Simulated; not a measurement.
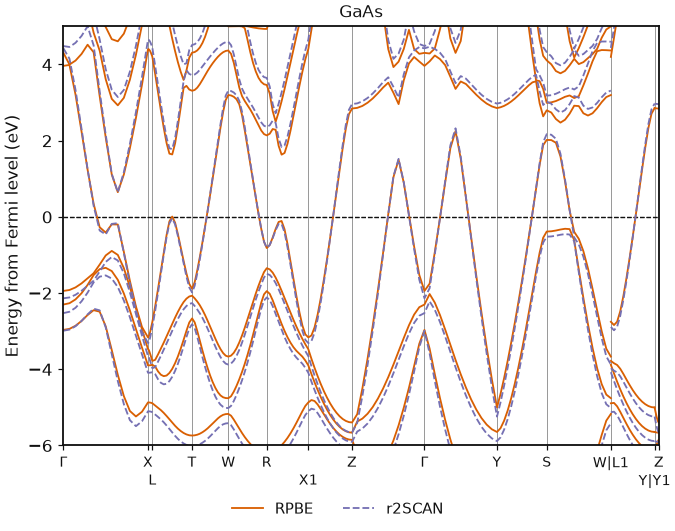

Band structures of GaAs, space group Imm2, 2 atoms in the primitive cell (a = 3.91 Å, b = 3.91 Å, c = 3.91 Å, α = 101.29°, β = 95.33°, γ = 135.34°), by two methods on the same cell. Each is counted from its own Fermi level.

Question: What changes from one method to the other?

Answer: Both give a metal. Levels within 1 eV of the Fermi level in either run differ by 0.05 eV on average and by 0.16 eV at most (between Γ and X). Filled levels 1 to 5 eV under it lie 0.17 eV higher on average in RPBE than in r2SCAN.

Settings. RPBE: built-in PAW, no spin polarisation, no spin-orbit coupling, 10×10×10 k mesh, 420 eV cutoff, Fermi-Dirac smearing of 0.05 eV. r2SCAN: built-in PAW, no spin polarisation, no spin-orbit coupling, 10×10×10 k mesh, 500 eV cutoff, Fermi-Dirac smearing of 0.05 eV.

In reduced coordinates of the cell that was run, X is (0.33, 0.33, −0.33), L is (0.301, 0.358, −0.301), T is (0, 0.5, 0), W is (0.25, 0.25, 0.25), R is (0.5, 0, 0), X1 is (0.67, −0.33, 0.33), Z is (0.5, −0.5, 0.5), Y is (−0.472, 0.472, 0.472), S is (0, 0, 0.5), L1 is (−0.301, 0.642, 0.301) and Y1 is (0.472, −0.472, 0.528). Spin-orbit coupling is left out, which matters for As. The PAW data sets were made with another functional. The usual form of GaAs is zincblende.

Wall time of the runs with 2 atoms in the input: RPBE band structure, 6 s; r2SCAN band structure, 11 s. They ran on 2 threads of Intel Xeon 6975P-C (Granite Rapids). Launch command: `dft run input.yaml --threads 2 --pin off --max-ram 5632MiB --backend cpu --events-out ev --progress --plain --runs-dir out`. The times give a sense of scale, and aren't a controlled comparison. The hosts were shared, and the program was a development build.
